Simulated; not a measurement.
Consider HgI$_{2}$.

Space group Cmc2_1. Spin-orbit coupling, left out here, splits and shifts the levels of such heavy elements, by tenths of an eV up to several eV.

```
CELL_PARAMETERS angstrom
4.73360 0.00000 0.00000
0.00000 -7.40830 0.00000
0.00000 0.00000 -13.94300
ATOMIC_POSITIONS crystal
Hg 0.00000 0.34140 0.00390
Hg 0.50000 0.84140 0.00390
Hg 0.00000 0.65860 0.50390
Hg 0.50000 0.15860 0.50390
I 0.00000 0.08940 0.13680
I 0.50000 0.58940 0.13680
I 0.00000 0.91060 0.63680
I 0.50000 0.41060 0.63680
I 0.00000 0.59310 0.87110
I 0.50000 0.09310 0.87110
I 0.00000 0.40690 0.37110
I 0.50000 0.90690 0.37110
```

Method: DFT LDA, scalar-relativistic, plane waves, PAW.

**Which states lie at the band edges, or at the Fermi level if it is a metal?**

It is gapped, with a Kohn–Sham gap of 1.9 eV at the computed k-points.
- The top of the valence band: I 5p (over 95 %) by Löwdin projection on a minimal orbital set; in space I about 95 % and Hg little.
- The bottom of the conduction band: I 5p (55 %) and Hg 6s (40 %) by Löwdin projection on a minimal orbital set; in space I about 70 % and Hg about 30 %.

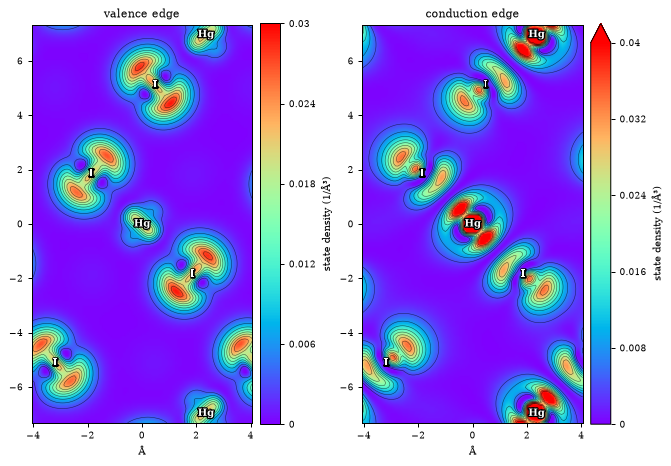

Computed densities of these states (windows −0.6 to 0.0 eV and +1.9 to +2.5 eV about the valence-band maximum) on the (100) plane of the conventional cell.

In a PAW calculation such maps are meaningful between the atoms, not at the nuclei.

Run times: two timed runs behind this (inputs of 6 atoms) needed 83 s of wall time each, on 2 threads of Arm Neoverse N1. Launch command: `dft run input.yaml --threads 2 --pin off --max-ram 4096MiB --backend cpu --events-out ev --progress --plain --runs-dir out`. The hosts were shared, so the times are rough. The program was a development build.
